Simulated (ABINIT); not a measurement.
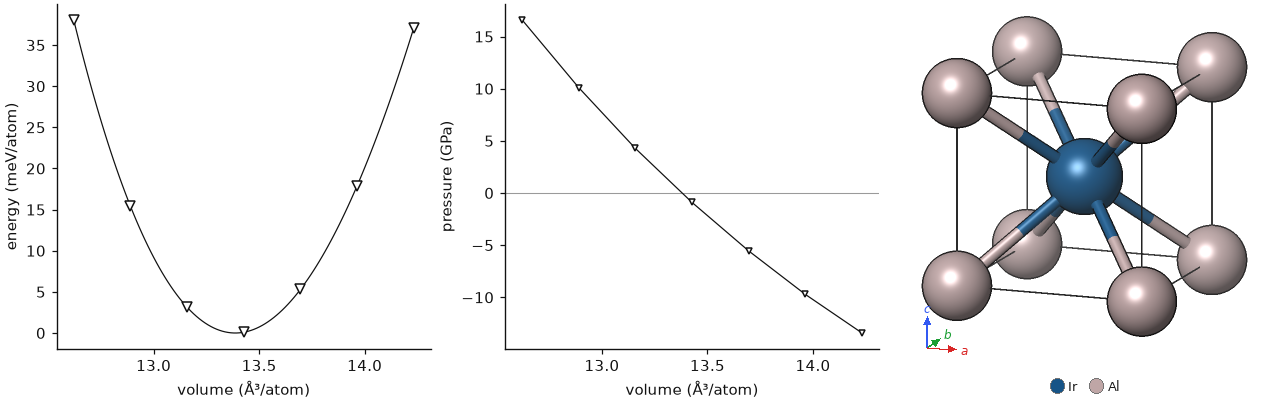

Calculation (ABINIT 10.8.3): plane-wave DFT, no spin polarisation; energies at scaled volumes of the given cell, shape and fractions fixed, counted from the fit's minimum, third-order Birch-Murnaghan fit. Level: PBEsol.

k mesh 9×9×9; occupations Fermi–Dirac; smearing width 0.05 eV; potentials JTH PAW PBE v2.0; wave cutoff 435.4 eV; program settings ecut fine grid 870.764 eV.

The given structure:
```
CELL_PARAMETERS angstrom
2.99455 0.00000 0.00000
0.00000 2.99455 0.00000
0.00000 0.00000 2.99455
ATOMIC_POSITIONS crystal
Ir 0.50000 0.50000 0.50000
Al 0.00000 0.00000 0.00000
```

Caption: Energy and pressure against volume for AlIr, space group Pm-3m (No. 221). The conventional cell is drawn beside the plot.

A third-order Birch–Murnaghan fit gives V0 = 13.39 Å³/atom, B0 = 250 GPa and B′ = 4.6. The energy is 38.05 meV/atom at volume 12.62 Å³/atom and 37.09 meV/atom at 14.23 Å³/atom; the lowest computed point is at volume 13.43 Å³/atom (0.11 meV/atom). The pressure falls from 16.61 GPa at volume 12.62 Å³/atom to −13.42 GPa at 14.23 Å³/atom, and changes sign near 13.38 Å³/atom.

Limits of the calculation: pressures at fixed basis lie under the slope of the energies.

The PBEsol equation of state behind this (2 atoms in its input) took 77 s on one thread of Arm Neoverse V1. The command was `abinit run.abi > log 2>&1`. The host was shared with other jobs, which can slow a run.
